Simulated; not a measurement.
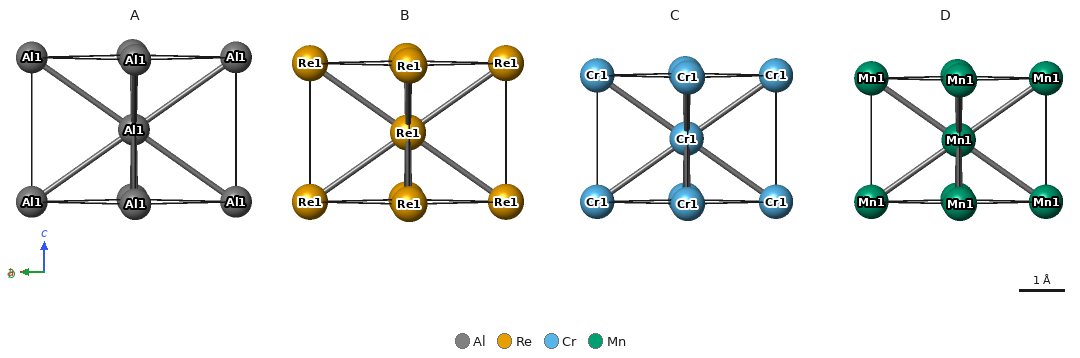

One structure type (space group Im-3m for the parent) with different elements on its sites, each relaxed in cell and atoms to zero pressure (within 0.1 GPa). A ball-and-stick model of the conventional cell (2 times the calculation's cell), seen from a free direction. Lengths and directions refer to the drawn axes.

Computed with DFT PBEsol, scalar-relativistic, plane waves, PAW. Set-up: plane-wave cutoff 420 eV; occupations gaussian; smearing width 0.1 eV; no spin polarisation. The k-mesh is chosen for each cell (18×18×18, 20×20×20, 22×22×22).

> Give the formulas, and rank the crystals by volume per atom, smallest first.

D = Mn (10.4 Å³), C = Cr (11.1 Å³), B = Re (14.7 Å³), A = Al (16.6 Å³).

Timing: 4 of the runs behind this (PBEsol cell relaxation) took 3.5 to 11 s of wall time each, on 1 to 2 threads of Arm Neoverse V1. The hosts were shared, and the program was a development build.
